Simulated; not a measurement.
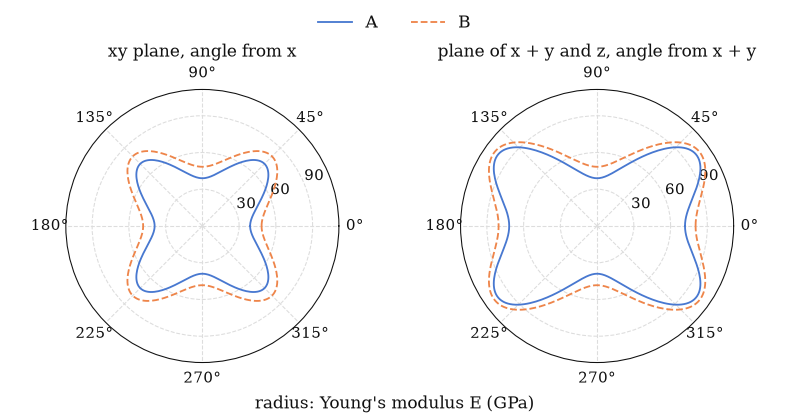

The figure compares two calculations of the directional Young's modulus. The first is for ZnSe, space group F-43m (No. 216).

Structure:
```xyz
2
Lattice="0.0000 2.6704 2.6704 2.6704 0.0000 2.6704 2.6704 2.6704 0.0000" Properties=species:S:1:pos:R:3 pbc="T T T"
Zn    0.0000    0.0000    0.0000
Se    4.0057    4.0057    4.0057
```

Computed with an electronic-structure code: elastic stress-strain coefficients at zero temperature from small strains of the given cell, Voigt order xx yy zz yz xz xy, Cartesian axes of the cell vectors; plane waves with PAW datasets, Γ-centred k mesh. Level: PBEsol, no spin polarisation.

- wave cutoff: 420 eV
- k mesh: 10×10×10
- occupations: fixed
- ions: relaxed
- strain amplitude: 0.002

In the second, the cell is expanded by 12.5 % in volume, to 21.43 Å³/atom. The second calculation uses k mesh 8×8×8.

Q: Which of A and B is the second calculation, and what did the change do?

A: B. The bulk modulus falls from 127.7 to 78.5 GPa (−39 %), the shear modulus rises from 24.4 to 28.7 GPa (+18 %), the least Young's modulus over all directions rises from 39.0 to 48.3 GPa (+24 %) and the largest rises from 99.7 to 103.2 GPa (+3.5 %). The shift of the bulk modulus amounts to a pressure derivative K′ = −d ln K/d ln V of 4.12.

Cost: of two timed runs behind this (PBEsol elastic-constant; inputs of 2 atoms), the shorter took 72 s of wall time and the longer 2 min, on one thread of Intel Xeon Platinum 8488C (Sapphire Rapids). Launch command: `dft run input.yaml --threads 1 --pin off --max-ram 3072MiB --backend cpu --events-out ev --progress --plain --runs-dir out`. The hosts were shared, and the program was a development build.
